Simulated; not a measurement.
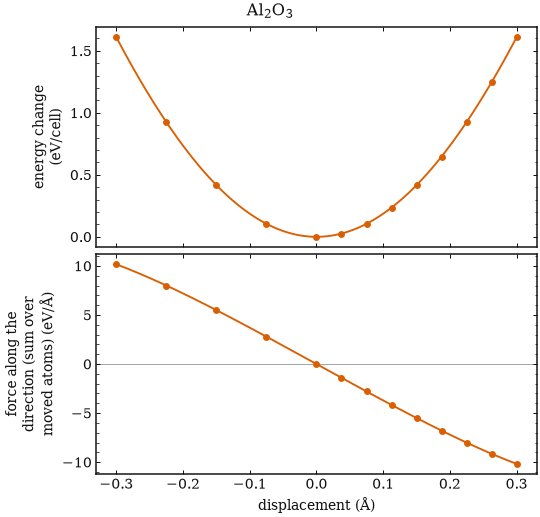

Plotted: energy change and force along the direction (sum over moved atoms) against displacement for Al₂O₃, space group P-6m2 (No. 187).

The given structure:
```yaml
crystal:
  lattice:
    - [2.86231, 0.00000, 0.00000]
    - [-1.43115, 2.47883, 0.00000]
    - [0.00000, 0.00000, 9.31962]
  atoms:
    - { symbol: Al, position: [0.00000, 0.00000, 0.14876] }
    - { symbol: Al, position: [0.00000, 0.00000, 0.85124] }
    - { symbol: O, position: [0.33333, 0.66667, 0.22158] }
    - { symbol: O, position: [0.66667, 0.33333, 0.00000] }
    - { symbol: O, position: [0.33333, 0.66667, 0.77842] }
```

Calculation: all atoms of one element of a crystal moved along a line, all else fixed, by plane-wave density functional theory with PAW datasets, free energies less that of the undisturbed cell; scalar-relativistic. Level: PBEsol, no spin polarisation.

- wave cutoff: 420 eV
- k mesh: 12×12×4
- occupations: Gaussian
- smearing width: 0.05 eV
- k shift: (0, 0, 0) (mesh steps)
- start: relaxed
- moved element: O
- direction: (0, 0, 1) (Cartesian unit vector)

The points at displacement −0.225, −0.075, 0.15 and 0.3 follow from computed ones by symmetry.

### Is the starting structure at a minimum along this coordinate?

Yes: the energy rises on both sides of the starting structure, which is therefore a minimum along this path.

### What does the force along the direction (sum over moved atoms) do across the range?

It falls from 10.2 eV/Å at displacement −0.3000 Å to −10.2 eV/Å at 0.3000 Å, and changes sign near 0.000 Å.

### What does the calculation give for the harmonic force constant k (E = k x²/2 near the start)?

37.5 eV/Å².

Run times: 9 of the runs behind this (PBEsol single point; inputs of 5 atoms) took 6.4 to 10 s of wall time each (median 7.8 s), on one thread of Intel Xeon Platinum 8259CL (Skylake/Cascade Lake). Launch command: `dft run input.yaml --threads 1 --pin off --max-ram 2560MiB --backend cpu --events-out ev --progress --plain --runs-dir out`. The hosts were shared, and the program was a development build.
